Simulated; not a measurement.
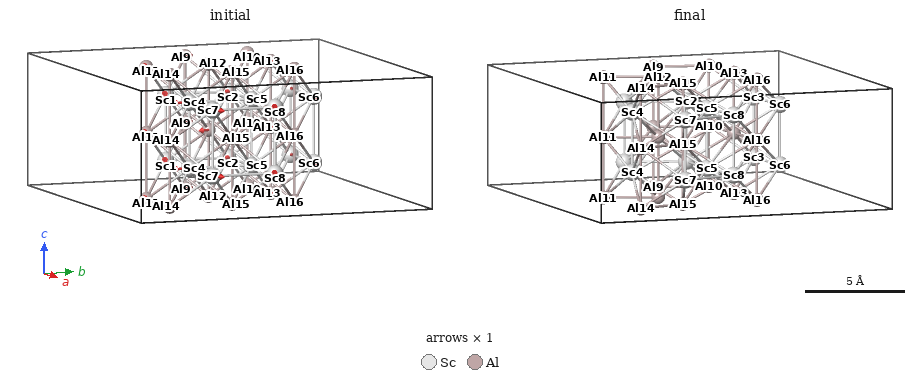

The structure of a wire of composition ScAl before (left) and after (right) a relaxation, at one scale. The red arrows give the displacements (the part carried along by the change of the cell is left out), at their true length.

A ball-and-stick model of the 2 repeat of the cell, with the vacuum cut short, seen slightly off an axis.

Case: wire along [0 0 1], 16 atoms a period.

Theory: DFT PBE, scalar-relativistic, plane waves, PAW.

Input file:
```yaml
crystal:
  lattice:
    - [17.4, 0.0, 0.0]
    - [0.0, 17.7, 0.0]
    - [0.0, 0.0, 3.3790994143]
  atoms:
    - { symbol: Sc, position: [0.3543491632, 0.3568178214, 0.5] }
    - { symbol: Sc, position: [0.3543491632, 0.5477273929, 0.5] }
    - { symbol: Sc, position: [0.3543491632, 0.7386369643, 0.5] }
    - { symbol: Sc, position: [0.5485502789, 0.3568178214, 0.5] }
    - { symbol: Sc, position: [0.5485502789, 0.5477273929, 0.5] }
    - { symbol: Sc, position: [0.5485502789, 0.7386369643, 0.5] }
    - { symbol: Sc, position: [0.7427513947, 0.3568178214, 0.5] }
    - { symbol: Sc, position: [0.7427513947, 0.5477273929, 0.5] }
    - { symbol: Al, position: [0.2572486053, 0.4522726071, 0.0] }
    - { symbol: Al, position: [0.2572486053, 0.6431821786, 0.0] }
    - { symbol: Al, position: [0.4514497211, 0.2613630357, 0.0] }
    - { symbol: Al, position: [0.4514497211, 0.4522726071, 0.0] }
    - { symbol: Al, position: [0.4514497211, 0.6431821786, 0.0] }
    - { symbol: Al, position: [0.6456508368, 0.2613630357, 0.0] }
    - { symbol: Al, position: [0.6456508368, 0.4522726071, 0.0] }
    - { symbol: Al, position: [0.6456508368, 0.6431821786, 0.0] }
basis:
  ecutwfc: 420
kpoints:
  mp_grid: { grid: [1, 1, 16] }
hamiltonian:
  xc: pbe
scf:
  occupations: { method: gaussian, width: 0.05 }
output:
  forces: true
  stress: true
  eigenvalues: true
  populations: true
  write_density: true
  write_potential: true
  elf: true
  volumetric_format: npy
relax:
  adjacent_minimum: "off"
  f_tol: 0.02
  max_steps: 45
  cell: { fix: [a, b, alpha, beta, gamma], stress_tol: 0.03 }
```

Run as
```bash
dft run input.yaml --threads 4 --pin off --max-ram 11264MiB --backend cpu --events-out ev --progress --plain --runs-dir out
```

**Summarise the run.**

After 18 accepted moves (21 points after the start) the energy has fallen by 0.758 eV per cell of the calculation. The largest force component goes from 0.63 to 0.0031 eV/Å. The line search rejected the trial steps at points 5, 17 of the run, counted from 0. The SCF was repeated once at an unchanged geometry on a basis and grid sized afresh for the cell, which shifted the energy by 4.2 meV per cell of the calculation at most. Sc4 moves most relative to the layer's centre: 0.97 Å. By element the largest moves are Sc 0.97 Å, Al 0.86 Å. Along the periodic axis the drawn cell goes c 6.758 → 6.161 Å (−8.8 %). Among the contacts that change: Sc1–Sc4 3.379 → 4.185 Å, Sc4–Sc5 3.379 → 4.134 Å, Sc4–Sc7 3.379 → 4.100 Å, Sc5–Sc6 3.379 → 3.973 Å. Among the angles between lasting bonds that change: Sc1–Al11–Sc4 70.5° → 92.8°, Sc4–Al14–Sc7 70.5° → 91.8°, Sc1–Al11–Sc4 109.5° → 128.1°. Cost: 8.7 min on 4 threads of Arm Neoverse V2, on a shared host, peak memory 2 GiB.
